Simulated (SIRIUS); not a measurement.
**A series of single points on W**

System: W (Fm-3m, 1 atom in the cell).
Method: Kohn-Sham DFT of a periodic cell, PBEsol, dojo-sr-pbesol-0.4.1-standard, no spin polarisation (SIRIUS 7.10.0).

The 7 runs differ only in the geometry, by an even scaling of the cell at fixed fractional positions. The structure derives from an entry of the Crystallography Open Database.

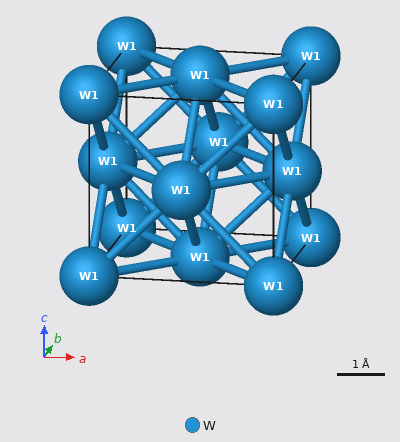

Figure 1. The structure of run 4 (ball-and-stick view of the cell 4 times as large as that of the calculation, set on its symmetry axes, seen slightly off an axis; atoms are numbered from 1 in the order of the input). An atom can appear more than once, as a periodic image.

## Input of run 4
```
{
  "control": {
    "processing_unit": "cpu",
    "verbosity": 2,
    "num_bands_to_print": 14,
    "print_forces": true,
    "print_stress": true
  },
  "parameters": {
    "electronic_structure_method": "pseudopotential",
    "xc_functionals": ["XC_GGA_X_PBE_SOL", "XC_GGA_C_PBE_SOL"],
    "gk_cutoff": 8.7,
    "pw_cutoff": 17.4,
    "ngridk": [11, 11, 11],
    "shiftk": [0, 0, 0],
    "smearing": "fermi_dirac",
    "smearing_width": 0.0018374661,
    "num_bands": 14,
    "num_mag_dims": 0,
    "num_dft_iter": 100,
    "energy_tol": 1e-08,
    "density_tol": 1e-06
  },
  "iterative_solver": {
    "type": "davidson",
    "min_tolerance": 1e-09,
    "tolerance_scale": [0.1, 0.25]
  },
  "mixer": {
    "type": "anderson",
    "beta": 0.7,
    "max_history": 8
  },
  "settings": {
    "tol_ne": 1e-10,
    "pseudo_grid_cutoff": 6.5
  },
  "unit_cell": {
    "lattice_vectors": [
      [0.0, 3.83614403299, 3.83614403299],
      [3.83614403299, 0.0, 3.83614403299],
      [3.83614403299, 3.83614403299, 0.0]
    ],
    "atom_coordinate_units": "lattice",
    "atom_types": ["W"],
    "atom_files": {
      "W": "W.json"
    },
    "atoms": {
      "W": [
        [0.0, 0.0, 0.0]
      ]
    }
  }
}
```

Command:
```bash
upf_to_json W.upf
OMP_NUM_THREADS=1 sirius.scf --input=sirius.json --output=out.json --task=0
```

Run 5 has the same physical settings and fractional positions; its lattice vectors (Å) are:
```
   0.000000    2.043444    2.043444
   2.043444    0.000000    2.043444
   2.043444    2.043444    0.000000
```

## Results, with one run withheld

| run | volume per atom (Å³) | free energy per atom, from the lowest run given (meV) | pressure (GPa) |
| --- | --- | --- | --- |
| 1 | 15.727 | 4.87 | 5.70 |
| 2 | 16.062 | 0.00 | −1.07 |
| 3 | 16.396 | 8.56 | −7.15 |
| 4 | 16.731 | 29.16 | −12.59 |
| 5 | 17.065 | ? | ? |
| 6 | 17.400 | 101.43 | −21.76 |
| 7 | 17.735 | 150.87 | −25.60 |

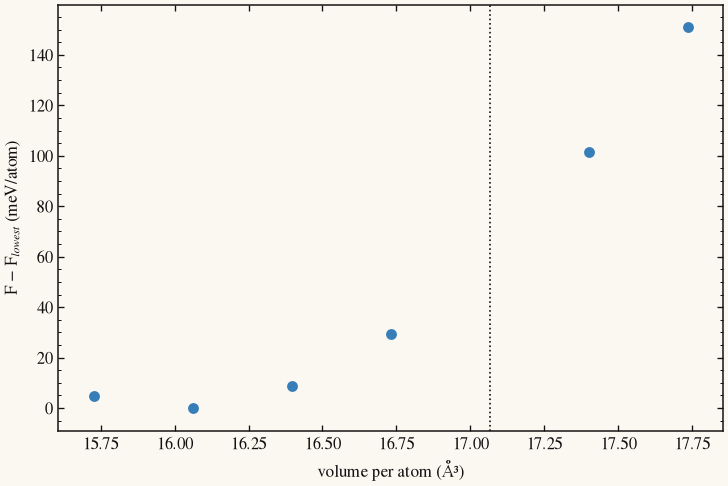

Figure 2. Free energy per atom of the runs given; the dotted line marks run 5.

Fit the runs given and predict run 5.

A cubic polynomial in V^(−2/3) (the Birch–Murnaghan form), fitted to the 6 runs given, misses them by at most 0.03 meV per atom. With x = V^(−2/3) − 0.15336 Å⁻², it reads F = 23.217 − 11475 x + 1.3975e+06 x² + 2.2747e+06 x³ (meV per atom). At run 5 it gives 60.46 meV per atom, and the run itself gives 60.50. The slope of the fit gives a pressure −dF/dV of −17.37 GPa there, and the run prints −17.44 GPa. The two needn't agree exactly: the fit is approximate, and the printed stress carries an error of its own. The fit has its minimum at 16.010 Å³ per atom, where V d²F/dV² gives 314 GPa: the bulk modulus at this level, since symmetry fixes the shape and the positions.

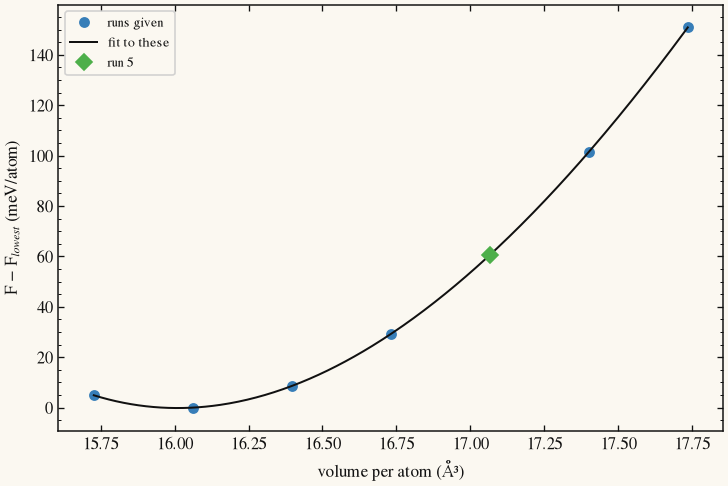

Figure 3. The fit and the withheld run.

## Some lines of the output (run 5)
```
[...]
[find] Total energy                   :     -75.81118595 (Ha),    -151.62237189 (Ry)
[find] Free energy (E-TS)             :     -75.81152015 (Ha),    -151.62304031 (Ry)
[find] Efermi                         :       0.73928116
[find] Total energy                   :     -75.81118621 (Ha),    -151.62237241 (Ry)
[find] Free energy (E-TS)             :     -75.81152045 (Ha),    -151.62304091 (Ry)
[find] Efermi                         :       0.73929608
[find] Total energy                   :     -75.81118629 (Ha),    -151.62237257 (Ry)
[find] Free energy (E-TS)             :     -75.81152051 (Ha),    -151.62304102 (Ry)
[find] Efermi                         :       0.73928777
[find] Total energy                   :     -75.81118630 (Ha),    -151.62237259 (Ry)
[find] Free energy (E-TS)             :     -75.81152053 (Ha),    -151.62304105 (Ry)
[find] Efermi                         :       0.73928920
[find] Free energy (E-TS)             :     -75.81152053 (Ha),    -151.62304106 (Ry)
[find] Efermi                         :       0.73929036
```

Notes: Spin–orbit coupling is left out, which matters for W.

Run times: 7 timed runs behind this (PBEsol single point) needed 16 to 26 s of wall time each (median 24 s), on one thread of Arm Neoverse V1. The hosts were shared with other jobs.
